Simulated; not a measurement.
**Run report: Rb3As, geometry relaxation (part 1 of 2)**

Rb3As (8 atoms in the cell), computed with DFT PBE, scalar-relativistic, plane waves, PAW, no spin polarisation.

The structure derives from an entry of the Crystallography Open Database. It belongs to a series of runs on one base structure; here: structure reported for this formula (P6_3/mmc, No. 194). Figures and captions count atoms from 1; the log counts them from 0 in places.

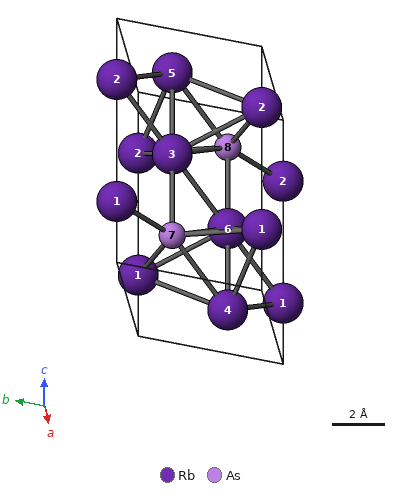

Figure 1. The input geometry (ball-and-stick view of the cell of the calculation, seen at an oblique angle; atoms are numbered from 1 in the order of the input).

## The input
```yaml
crystal:
  lattice:
    - [6.052001843, 0.0, 0.0]
    - [-3.0260009215, 5.2411873398, 0.0]
    - [0.0, 0.0, 10.73]
  atoms:
    - { symbol: Rb, position: [0.0, 0.0, 0.25] }
    - { symbol: Rb, position: [0.0, 0.0, 0.75] }
    - { symbol: Rb, position: [0.3333333333, 0.6666666667, 0.5833] }
    - { symbol: Rb, position: [0.6666666667, 0.3333333333, 0.0833] }
    - { symbol: Rb, position: [0.3333333333, 0.6666666667, 0.9167] }
    - { symbol: Rb, position: [0.6666666667, 0.3333333333, 0.4167] }
    - { symbol: As, position: [0.3333333333, 0.6666666667, 0.25] }
    - { symbol: As, position: [0.6666666667, 0.3333333333, 0.75] }
basis:
  ecutwfc: 420
kpoints:
  mp_grid: { grid: [6, 6, 4] }
hamiltonian:
  xc: pbe
scf:
  occupations: { method: gaussian, width: 0.1 }
output:
  forces: true
  stress: true
  eigenvalues: true
  write_density: true
  write_potential: true
  elf: true
  volumetric_format: npy
relax:
  adjacent_minimum: "off"
  f_tol: 0.01
  max_steps: 80
  cell: { stress_tol: 0.05 }
```

Run on 1 thread of Intel Xeon (Granite Rapids), 176 GiB of memory available, shared host.

Launched with:
```bash
dft run input.yaml --threads 1 --pin off --max-ram 2560MiB --backend cpu --events-out ev --progress --plain --runs-dir out
```

## The program's output
```
Engine: dft, x86_64-unknown-linux-gnu
Pseudopotentials: kind: paw
Pseudopotential: Rb, paw, valence charge 9, recommended cutoff 420 eV (normal), Rb.paw
Pseudopotential: As, paw, valence charge 15, recommended cutoff 420 eV (normal), As.paw
Functional definition: PBE
  parameter kappa = 0.804
  parameter beta = 0.06672455060314922
  exchange = pbe_x(kappa = kappa, mu = beta*pi^2/3)
  correlation = pbe_c(beta = beta)
Crystal: 8 atoms, lattice volume = 340.352 Å³
Basis set: ecut = 420 eV, 6629 PW (Γ), exchange–correlation on 90×90×144 points (8 copies of the dense FFT grid, shifted against one another)
Bands: 51, of which v1, the nominal top of the filled ones, is band 42 counted from 1 (41 counted from 0)
Symmetry: 24 space group operations
Space group: P63/mmc (ITA 194), of the structure as read, at distance tolerance 7.0e-5 Å
k-points: 21 of 144
Non-local potential: Rb, projectors of the file, l = 0: 3, l = 1: 2, l = 2: 2
Non-local potential: As, projectors of the file, l = 0: 2, l = 1: 2, l = 2: 3, l = 3: 1
PAW form: soft (Blöchl's): semilocal exchange-correlation on the pseudo side does not see the compensation charge
PAW one-centre angular grid: Rb, 110 points (default); XC on 64 Gauss nodes
PAW one-centre angular grid: As, 590 points (default); XC on 64 Gauss nodes
Initial density: superposition of atomic densities (neutral atoms: chi_scale 0, normalization atom), corrected by the library's trained network
Initial wavefunctions: pseudopotential atomic-orbital guess
Functional: x = pbe(κ = 0.804, μ = 0.2195149727645171), c = pbe(β = 0.06672455060314922)
SCF iter   1: F=—  HF=-29318.434081 eV  |F-HF|=—  |Δ(HF+E_count)|=         —  Δρ=8.06e-4  dr2=6.51e-3  ethr=1.77e-3  ⟨swp⟩=12.2  Hψ=5172  notcnv=0
preconditioner: auto → Resta (q_TF=auto, 2.161 Å⁻¹)  ε∞=2.5  [insulator: Δε(μ)=0.419 eV  Ē_g=11.724 eV  σ=0.100 eV  W_gap=0.92  n_scr=66 (ndim 8)  ℏωp=14.5 eV  f_vac=0.062  D(μ)=0.47/eV (n_scr^D=0)  ε∞_Penn≈2.5]
SCF iter   2: F=—  HF=-29318.436085 eV  |F-HF|=—  |Δ(HF+E_count)|=   2.00e-3  Δρ=4.59e-4  dr2=1.91e-3  ethr=7.75e-6  ⟨swp⟩=2.6  Hψ=1803  notcnv=0  defer=3
SCF iter   3: F=—  HF=-29318.437301 eV  |F-HF|=—  |Δ(HF+E_count)|=   1.22e-3  Δρ=2.14e-4  dr2=6.08e-4  ethr=2.27e-6  ⟨swp⟩=2.1  Hψ=1875  notcnv=0  defer=3
SCF iter   4: F=—  HF=-29318.437426 eV  |F-HF|=—  |Δ(HF+E_count)|=   1.25e-4  Δρ=8.08e-5  dr2=5.54e-5  ethr=7.24e-7  ⟨swp⟩=2.0  Hψ=1893  notcnv=0  defer=3
SCF iter   5: F=—  HF=-29318.437640 eV  |F-HF|=—  |Δ(HF+E_count)|=   2.14e-4  Δρ=2.20e-5  dr2=4.39e-6  ethr=6.59e-8  ⟨swp⟩=2.0  Hψ=1894  notcnv=0  defer=3
SCF iter   6: F=—  HF=-29318.437643 eV  |F-HF|=—  |Δ(HF+E_count)|=   2.88e-6  Δρ=8.03e-6  dr2=3.27e-7  ethr=5.23e-9  ⟨swp⟩=2.0  Hψ=1893  notcnv=0  defer=3
SCF iter   7: F=-29318.437643 eV  HF=-29318.437643 eV  |F-HF|=1.16e-8  |Δ(HF+E_count)|=   1.63e-7  Δρ=2.27e-6  dr2=2.95e-8  ethr=1.19e-10  ⟨swp⟩=17.2  Hψ=8796  notcnv=0
SCF 1 converged in 7 iterations: F = -29318.437643 eV  dr2 = 2.95e-8
  greatest PAW one-centre occupation: 0.999 electrons in one spin orbital (limit 2), on the As atom at site 7 (counted from 0), in its partial waves of l = 2
relax step   1: F+E_penalty+E_count = -29318.43764348 eV  Δ(F+E_penalty+E_count) = +0.000e0 eV  max|allowed force component| = 1.077e-1 eV/Å  Δτ_max = 0.0000 Å  P = +0.614 GPa  Ω = 340.352 Å³  (7 SCF iters, dr2 threshold 1.00e-7 eV, accepted)
Crystal: 8 atoms, lattice volume = 346.707 Å³
Basis set: ecut = 420 eV, 6763 PW (Γ), exchange–correlation on 90×90×144 points (8 copies of the dense FFT grid, shifted against one another)
Initial density: handed on by an earlier stage of this run
Initial wavefunctions: those handed on with the density
iter 1 solved again at ethr=2.13e-6 eV; its pass at ethr=3.10e-3 eV (dr2=1.79e-3 eV) is discarded
SCF iter   1: F=—  HF=-29318.463506 eV  |F-HF|=—  |Δ(HF+E_count)|=         —  Δρ=5.74e-4  dr2=1.90e-3  ethr=2.13e-6  ⟨swp⟩=2.9  Hψ=4872  notcnv=0
preconditioner: auto → Resta (q_TF=auto, 2.154 Å⁻¹)  ε∞=2.5  [insulator: Δε(μ)=0.385 eV  Ē_g=11.706 eV  σ=0.100 eV  W_gap=0.92  n_scr=66 (ndim 8)  ℏωp=14.4 eV  f_vac=0.077  D(μ)=0.47/eV (n_scr^D=0)  ε∞_Penn≈2.5]
SCF iter   2: F=—  HF=-29318.463089 eV  |F-HF|=—  |Δ(HF+E_count)|=   4.16e-4  Δρ=2.43e-4  dr2=4.20e-4  ethr=2.13e-6  ⟨swp⟩=2.0  Hψ=1616  notcnv=0
SCF iter   3: F=—  HF=-29318.463207 eV  |F-HF|=—  |Δ(HF+E_count)|=   1.17e-4  Δρ=1.02e-4  dr2=6.18e-5  ethr=5.00e-7  ⟨swp⟩=2.0  Hψ=1633  notcnv=0
SCF iter   4: F=—  HF=-29318.463204 eV  |F-HF|=—  |Δ(HF+E_count)|=   2.83e-6  Δρ=2.67e-5  dr2=9.34e-6  ethr=7.36e-8  ⟨swp⟩=2.0  Hψ=1954  notcnv=0
SCF iter   5: F=—  HF=-29318.463207 eV  |F-HF|=—  |Δ(HF+E_count)|=   2.85e-6  Δρ=1.03e-5  dr2=8.92e-7  ethr=1.11e-8  ⟨swp⟩=2.0  Hψ=1954  notcnv=0
SCF iter   6: F=-29318.463208 eV  HF=-29318.463208 eV  |F-HF|=4.64e-8  |Δ(HF+E_count)|=   9.65e-7  Δρ=3.16e-6  dr2=6.70e-8  ethr=9.52e-10  ⟨swp⟩=13.5  Hψ=8348  notcnv=0
SCF 2 converged in 6 iterations: F = -29318.463208 eV  dr2 = 6.70e-8
relax step   2: F+E_penalty+E_count = -29318.46320768 eV  Δ(F+E_penalty+E_count) = -2.556e-2 eV  max|allowed force component| = 6.848e-2 eV/Å  Δτ_max = 0.0170 Å  P = +0.386 GPa  Ω = 346.707 Å³  energy of the carried Pulay correction = -1.240e-4 eV  (6 SCF iters, dr2 threshold 8.00e-7 eV, accepted)
Crystal: 8 atoms, lattice volume = 358.023 Å³
Basis set: ecut = 420 eV, 7015 PW (Γ), exchange–correlation on 90×90×144 points (8 copies of the dense FFT grid, shifted against one another)
iter 1 solved again at ethr=6.19e-6 eV; its pass at ethr=3.10e-3 eV (dr2=5.20e-3 eV) is discarded
SCF iter   1: F=—  HF=-29318.483769 eV  |F-HF|=—  |Δ(HF+E_count)|=         —  Δρ=9.67e-4  dr2=5.67e-3  ethr=6.19e-6  ⟨swp⟩=2.4  Hψ=5152  notcnv=0
preconditioner: auto → Resta (q_TF=auto, 2.143 Å⁻¹)  ε∞=2.5  [insulator: Δε(μ)=0.358 eV  Ē_g=11.671 eV  σ=0.100 eV  W_gap=0.92  n_scr=66 (ndim 8)  ℏωp=14.2 eV  f_vac=0.080  D(μ)=0.48/eV (n_scr^D=0)  ε∞_Penn≈2.5]
SCF iter   2: F=—  HF=-29318.482598 eV  |F-HF|=—  |Δ(HF+E_count)|=   1.17e-3  Δρ=4.05e-4  dr2=1.28e-3  ethr=6.19e-6  ⟨swp⟩=2.2  Hψ=1650  notcnv=0
SCF iter   3: F=—  HF=-29318.482451 eV  |F-HF|=—  |Δ(HF+E_count)|=   1.47e-4  Δρ=1.90e-4  dr2=2.31e-4  ethr=1.52e-6  ⟨swp⟩=2.0  Hψ=1954  notcnv=0
SCF iter   4: F=—  HF=-29318.482612 eV  |F-HF|=—  |Δ(HF+E_count)|=   1.61e-4  Δρ=4.59e-5  dr2=2.85e-5  ethr=2.75e-7  ⟨swp⟩=2.0  Hψ=1954  notcnv=0
SCF iter   5: F=—  HF=-29318.482623 eV  |F-HF|=—  |Δ(HF+E_count)|=   1.08e-5  Δρ=1.74e-5  dr2=2.40e-6  ethr=3.39e-8  ⟨swp⟩=3.0  Hψ=1955  notcnv=0
SCF iter   6: F=-29318.482626 eV  HF=-29318.482625 eV  |F-HF|=9.46e-8  |Δ(HF+E_count)|=   2.81e-6  Δρ=3.75e-6  dr2=9.86e-8  ethr=5.02e-10  ⟨swp⟩=13.9  Hψ=8991  notcnv=0
SCF 3 converged in 6 iterations: F = -29318.482626 eV  dr2 = 9.86e-8
relax step   3: F+E_penalty+E_count = -29318.48262551 eV  Δ(F+E_penalty+E_count) = -1.942e-2 eV  max|allowed force component| = 1.075e-2 eV/Å  Δτ_max = 0.0312 Å  P = +0.035 GPa  Ω = 358.023 Å³  energy of the carried Pulay correction = -3.391e-4 eV  (6 SCF iters, dr2 threshold 4.22e-7 eV, accepted)
Crystal: 8 atoms, lattice volume = 358.783 Å³
iter 1 solved again at ethr=4.13e-7 eV; its pass at ethr=3.10e-3 eV (dr2=3.47e-4 eV) is discarded
SCF iter   1: F=—  HF=-29318.482743 eV  |F-HF|=—  |Δ(HF+E_count)|=         —  Δρ=1.73e-4  dr2=1.80e-4  ethr=4.13e-7  ⟨swp⟩=3.0  Hψ=5334  notcnv=0
preconditioner: auto → Resta (q_TF=auto, 2.142 Å⁻¹)  ε∞=2.5  [insulator: Δε(μ)=0.361 eV  Ē_g=11.659 eV  σ=0.100 eV  W_gap=0.92  n_scr=66 (ndim 8)  ℏωp=14.1 eV  f_vac=0.075  D(μ)=0.48/eV (n_scr^D=0)  ε∞_Penn≈2.5]
SCF iter   2: F=—  HF=-29318.482692 eV  |F-HF|=—  |Δ(HF+E_count)|=   5.06e-5  Δρ=7.77e-5  dr2=3.80e-5  ethr=2.15e-7  ⟨swp⟩=2.1  Hψ=1561  notcnv=0
SCF iter   3: F=—  HF=-29318.482688 eV  |F-HF|=—  |Δ(HF+E_count)|=   4.37e-6  Δρ=2.48e-5  dr2=4.71e-6  ethr=4.53e-8  ⟨swp⟩=2.3  Hψ=1898  notcnv=0
SCF iter   4: F=—  HF=-29318.482871 eV  |F-HF|=—  |Δ(HF+E_count)|=   1.83e-4  Δρ=7.37e-6  dr2=4.33e-7  ethr=5.61e-9  ⟨swp⟩=2.0  Hψ=1954  notcnv=0
SCF iter   5: F=—  HF=-29318.482871 eV  |F-HF|=—  |Δ(HF+E_count)|=   4.37e-8  Δρ=2.46e-6  dr2=3.79e-8  ethr=5.16e-10  ⟨swp⟩=3.0  Hψ=1961  notcnv=0
SCF iter   6: F=-29318.482871 eV  HF=-29318.482871 eV  |F-HF|=1.50e-9  |Δ(HF+E_count)|=   2.22e-8  Δρ=4.39e-7  dr2=1.71e-9  ethr=8.60e-12  ⟨swp⟩=10.4  Hψ=7106  notcnv=0
SCF 4 converged in 6 iterations: F = -29318.482871 eV  dr2 = 1.71e-9
relax step   4: F+E_penalty+E_count = -29318.48287096 eV  Δ(F+E_penalty+E_count) = -2.454e-4 eV  max|allowed force component| = 7.985e-3 eV/Å  Δτ_max = 0.0103 Å  P = +0.021 GPa  Ω = 358.783 Å³  energy of the carried Pulay correction = -3.533e-4 eV  (6 SCF iters, dr2 threshold 7.23e-9 eV, accepted)
Basis set: ecut = 420 eV, 7015 PW (Γ), exchange–correlation on 90×90×150 points (8 copies of the dense FFT grid, shifted against one another)
Initial wavefunctions: pseudopotential atomic-orbital guess (no wavefunctions were taken with the density)
iter 1 solved again at ethr=4.86e-8 eV; its pass at ethr=3.10e-3 eV (dr2=4.08e-5 eV) is discarded
SCF iter   1: F=—  HF=-29318.483312 eV  |F-HF|=—  |Δ(HF+E_count)|=         —  Δρ=2.10e-5  dr2=1.58e-7  ethr=4.86e-8  ⟨swp⟩=5.0  Hψ=8732  notcnv=0
preconditioner: auto → Resta (q_TF=auto, 2.142 Å⁻¹)  ε∞=2.5  [insulator: Δε(μ)=0.363 eV  Ē_g=11.658 eV  σ=0.100 eV  W_gap=0.93  n_scr=66 (ndim 8)  ℏωp=14.1 eV  f_vac=0.074  D(μ)=0.48/eV (n_scr^D=0)  ε∞_Penn≈2.5]
SCF iter   2: F=—  HF=-29318.483280 eV  |F-HF|=—  |Δ(HF+E_count)|=   3.22e-5  Δρ=1.17e-5  dr2=8.56e-8  ethr=1.88e-10  ⟨swp⟩=2.1  Hψ=2024  notcnv=0
SCF iter   3: F=—  HF=-29318.483286 eV  |F-HF|=—  |Δ(HF+E_count)|=   6.51e-6  Δρ=4.23e-6  dr2=1.83e-8  ethr=1.02e-10  ⟨swp⟩=2.0  Hψ=1240  notcnv=0
SCF iter   4: F=—  HF=-29318.483287 eV  |F-HF|=—  |Δ(HF+E_count)|=   7.32e-7  Δρ=7.49e-7  dr2=1.17e-9  ethr=2.17e-11  ⟨swp⟩=2.0  Hψ=1954  notcnv=0
SCF iter   5: F=-29318.483287 eV  HF=-29318.483287 eV  |F-HF|=5.71e-10  |Δ(HF+E_count)|=   1.23e-8  Δρ=1.22e-7  dr2=3.60e-11  ethr=1.00e-12  ⟨swp⟩=8.6  Hψ=6370  notcnv=0
SCF 5 converged in 5 iterations: F = -29318.483287 eV  dr2 = 3.60e-11
relax step   5: F+E_penalty+E_count = -29318.48328677 eV  Δ(F+E_penalty+E_count) = -4.158e-4 eV  max|allowed force component| = 7.972e-3 eV/Å  Δτ_max = 0.0000 Å  P = +0.022 GPa  Ω = 358.783 Å³  stress off target by 4.12e-2 GPa  SCF on the basis re-selected at this cell (its energy is not comparable with the rows above)  (5 SCF iters)
```

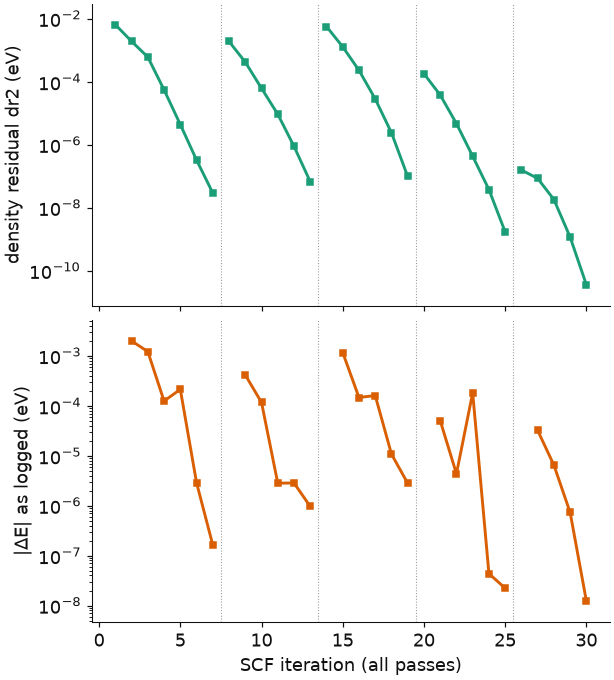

Figure 2. Convergence of the self-consistent field: density residual dr2 and size of the energy change against the SCF iteration. The dotted lines part the SCF passes of the relaxation: geometry steps, rejected trials and re-solves on a re-selected basis. The 5 passes take 5 to 7 iterations each, 30 in all.

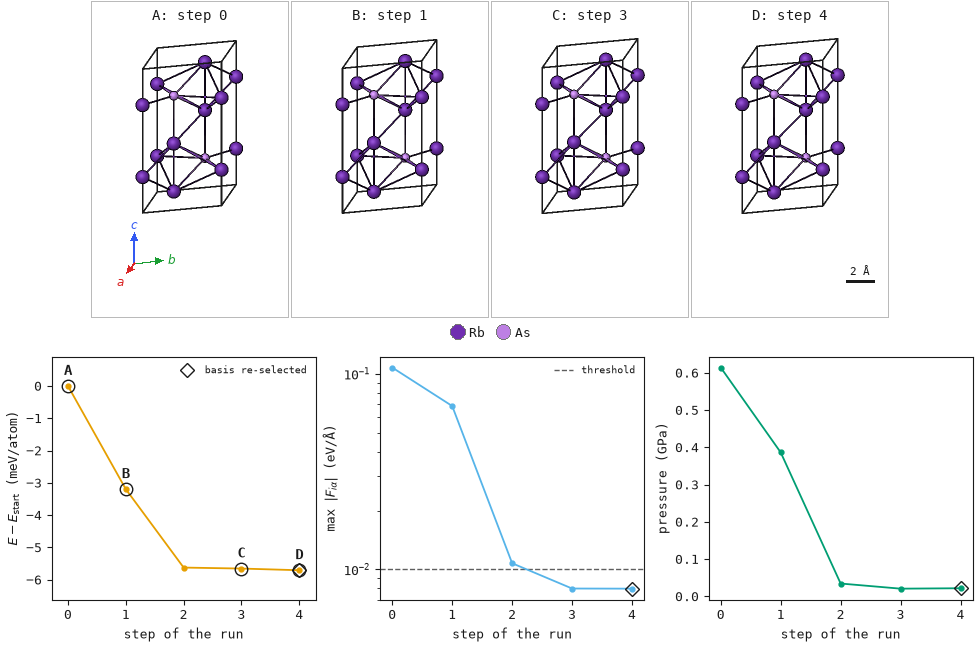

Figure 3. Frames of the relaxation (ball-and-stick view of the cell of the calculation, seen slightly off an axis) above the curves, on which the letters mark them (the first geometry is step 0 here and step 1 in the log).

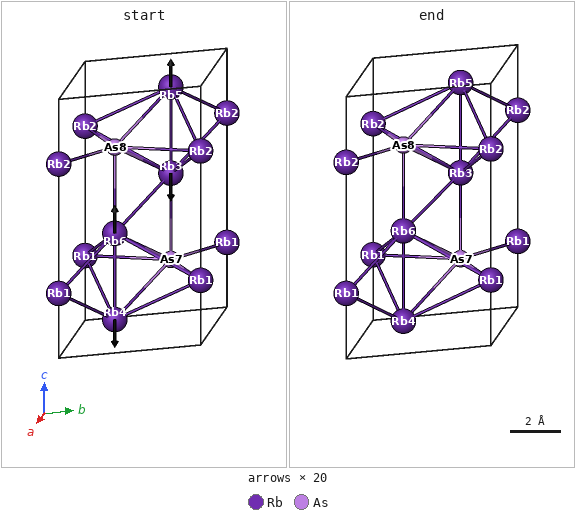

Figure 4. Before (left) and after (right) the relaxation, at one scale (ball-and-stick view of the cell of the calculation, seen slightly off an axis). The black arrows give the displacements (without the part carried along by the change of the cell), magnified 20 times. The largest moves relative to the cell, 0.059 Å, are those of Rb3, Rb4, Rb5 and Rb6. As stays in place. The drawn cell changes as follows: a = b 6.052 → 6.174 Å (+2.0 %), c 10.730 → 10.868 Å (+1.3 %); the volume changes by +5.4 %. Among the contacts that change: Rb3–Rb5 3.577 → 3.742 Å, Rb1–Rb4 3.925 → 4.026 Å, Rb3–As8 3.925 → 4.026 Å, Rb1–As7 3.494 → 3.565 Å. The space group stays P6_3/mmc (No. 194). Over 3 geometry steps the energy falls by 5.7 meV per atom. The largest force component goes from 0.11 to 0.008 eV/Å. The pressure goes from 0.61 to 0.02 GPa. A last SCF at the same geometry on a re-selected plane-wave basis shifts the energy by −0.1 meV per atom. (Atoms are counted from 1 in the order of the input.)

Time and hardware: the PBE cell relaxation behind this (8 atoms in its input) took 1.8 min (wall time) on one thread of Intel Xeon 6975P-C (Granite Rapids). The machine was shared, and the program was a development build.
